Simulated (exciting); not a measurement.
**Energy of Mg along an even scaling of the cell**

System: Mg (Im-3m, 1 atom in the cell).
Method: Kohn-Sham DFT of a periodic cell, PBEsol, all-electron LAPW+lo, shipped species files, no spin polarisation (exciting sodium).

The 7 runs differ only in the geometry, by an even scaling of the cell at fixed fractional positions. The structure derives from a Materials Project entry.

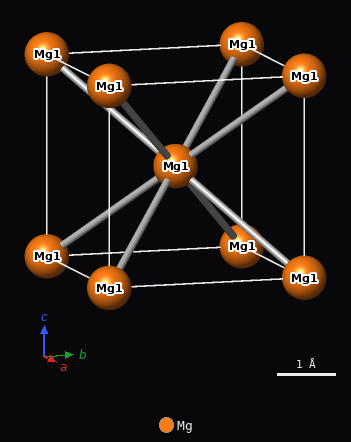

Figure 1. The structure of run 4 (ball-and-stick view of the cell 2 times as large as that of the calculation, set on its symmetry axes, seen slightly off an axis; atoms are numbered from 1 in the order of the input).

**Input of run 4**
```
<input>
  <title>Mg</title>
  <structure speciespath="./" tshift="false">
    <crystal scale="1">
      <basevect>-3.350039382223 3.350039382223 3.350039382223</basevect>
      <basevect>3.350039382223 -3.350039382223 3.350039382223</basevect>
      <basevect>3.350039382223 3.350039382223 -3.350039382223</basevect>
    </crystal>
    <species speciesfile="Mg.xml" rmt="2">
      <atom coord="0.000000000000 0.000000000000 0.000000000000"/>
    </species>
  </structure>
  <groundstate do="fromscratch" ngridk="11 11 11" rgkmax="7.5" gmaxvr="14" lmaxapw="10" lmaxmat="10" lmaxvr="8" xctype="GGA_PBE_SOL" stype="Fermi Dirac" swidth="0.00183747" nempty="8" ValenceRelativity="iora*" epsengy="1e-05" epspot="1e-05" maxscl="60" tforce="true" outputlevel="normal"/>
</input>
```

Command:
```bash
OMP_NUM_THREADS=1 exciting_smp
```

Run 6 has the same physical settings and fractional positions; its lattice vectors (Å) are:
```
  -1.796093    1.796093    1.796093
   1.796093   -1.796093    1.796093
   1.796093    1.796093   -1.796093
```

**Results, with one run withheld**

| run | volume per atom (Å³) | free energy per atom, from the lowest run given (meV) |
| --- | --- | --- |
| 1 | 20.948 | 12.21 |
| 2 | 21.394 | 5.72 |
| 3 | 21.839 | 1.72 |
| 4 | 22.285 | 0.00 |
| 5 | 22.731 | 0.37 |
| 6 | 23.176 | ? |
| 7 | 23.622 | 6.99 |

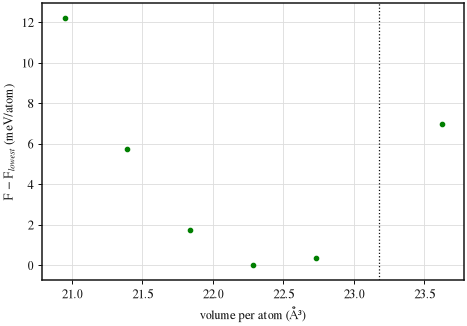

Figure 2. Free energy per atom of the runs given; the dotted line marks run 6.

Estimate the energy of run 6 from the others.

A cubic polynomial in V^(−2/3) (the Birch–Murnaghan form), fitted to the 6 runs given, misses them by at most 0.02 meV per atom. With x = V^(−2/3) − 0.12695 Å⁻², it reads F = 0.4084 + 878.55 x + 3.6748e+05 x² − 2.1013e+06 x³ (meV per atom). At run 6 it gives 2.76 meV per atom, and the run itself gives 2.87. The fit has its minimum at 22.421 Å³ per atom, where V d²F/dV² gives 37.7 GPa: the bulk modulus at this level, since symmetry fixes the shape and the positions.

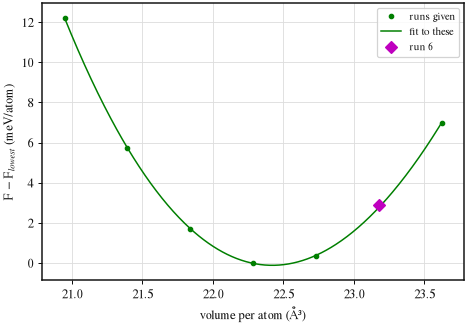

Figure 3. The fit and the withheld run.

**Some lines of the output (run 6)**
```
[...]
 DOS at Fermi energy (states/Ha/cell)       :         8.39534709
 Absolute change in total energy   (target) :  0.716738E-04  ( 0.100000E-04)
 Total energy                               :      -199.90167032
 DOS at Fermi energy (states/Ha/cell)       :         8.39534302
 Absolute change in total energy   (target) :  0.106939E-04  ( 0.100000E-04)
 Total energy                               :      -199.90166804
 Fermi energy                               :         0.12655865
 DOS at Fermi energy (states/Ha/cell)       :         8.39534997
 Absolute change in total energy   (target) :  0.227984E-05  ( 0.100000E-04)
 Total energy                               :      -199.90166816
 DOS at Fermi energy (states/Ha/cell)       :         8.39535007
 Absolute change in total energy   (target) :  0.118608E-06  ( 0.100000E-04)
 Total energy                               :      -199.90166821
 DOS at Fermi energy (states/Ha/cell)       :         8.39535037
```

Wall-clock times: PBEsol equation of state (6 runs), 19 to 22 s each; PBEsol single point, 23 s. They ran on one thread of Arm Neoverse V1. Each time covers all that its run computed. The hosts were shared with other jobs.
